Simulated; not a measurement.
System: CdGa2Te4.

Space group I-4; not relaxed (largest force 0.7 eV/Å); the calculation finds a residual pressure of about 4 GPa at this fixed cell.

The calculation's input:

```
crystal:
  lattice:
    - [6.093, 0.0, 0.0]
    - [0.0, 6.093, 0.0]
    - [-3.0465, -3.0465, 5.905]
  atoms:
    - { symbol: Cd, position: [0.0, 0.0, 0.0] }
    - { symbol: Ga, position: [0.25, 0.75, 0.5] }
    - { symbol: Ga, position: [0.5, 0.5, 0.0] }
    - { symbol: Te, position: [0.405, 0.395, 0.27] }
    - { symbol: Te, position: [0.125, 0.595, 0.73] }
    - { symbol: Te, position: [0.865, 0.875, 0.27] }
    - { symbol: Te, position: [0.605, 0.135, 0.73] }
basis:
  ecutwfc: 500
  fft_grid_basis: typed
kpoints:
  mp_grid: { grid: [6, 6, 6] }
hamiltonian:
  xc: pbe
  pseudopotentials: { kind: paw }
scf:
  occupations: { method: gaussian, width: 0.05 }
output:
  forces: true
  stress: true
  eigenvalues: true
  bader: true
  write_density: true
  volumetric_format: npy
  elf: true
```

Launched as:

```sh
dft run input.yaml --threads 2 --pin off --max-ram 4096MiB --backend cpu --events-out ev --progress --plain --runs-dir out
```

The picture shows the conventional cell (a = 6.09 Å, b = 6.09 Å, c = 11.81 Å, α = 90.00°, β = 90.00°, γ = 90.00°).

Level of theory: DFT PBE, scalar-relativistic, plane waves, PAW.

> What will a map of ρ − Σ ρ(atoms) show?

Ga–Te (2.58 Å): Δρ is +0.11 e/Å³ at the midpoint, where it peaks: charge gathers in the bond, as in covalent bonding.
Cd–Te (2.79 Å): Δρ is +0.07 e/Å³ at the midpoint.
Over the whole cell, outside the masked cores, the largest gain, 0.11 e/Å³, lies 1.3 Å from a gallium nucleus and 1.3 Å from a tellurium one, and the largest loss lies at the edge of the masked core of Ga.
In all about 0.21 e an atom is rearranged against the free atoms.
Bader charges: Cd +0.47, Ga +0.63 and Te −0.43 e.

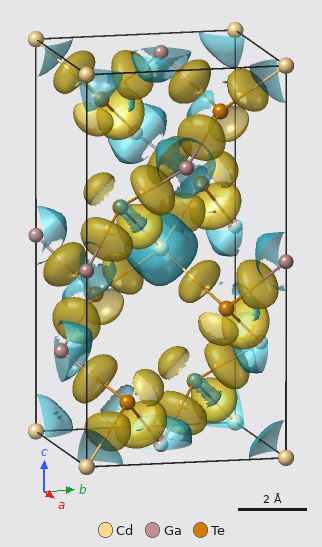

Computed deformation density: yellow surfaces at +0.03 and cyan ones at −0.03 e/Å³, in the conventional cell seen slightly off an axis (the regions close to the nuclei are left out).

Cores are masked to 0.9 Å (Cd), 0.8 Å (Ga) and 0.9 Å (Te).

Core electrons are frozen (PAW), so the fields are smoothed inside the atomic spheres.

Cost: the run behind this (7 atoms in its input) needed 2 min of wall time on 2 threads of Arm Neoverse N1, with a peak memory of 0.82 GiB. The host was shared, so the time is rough. The program was a development build.
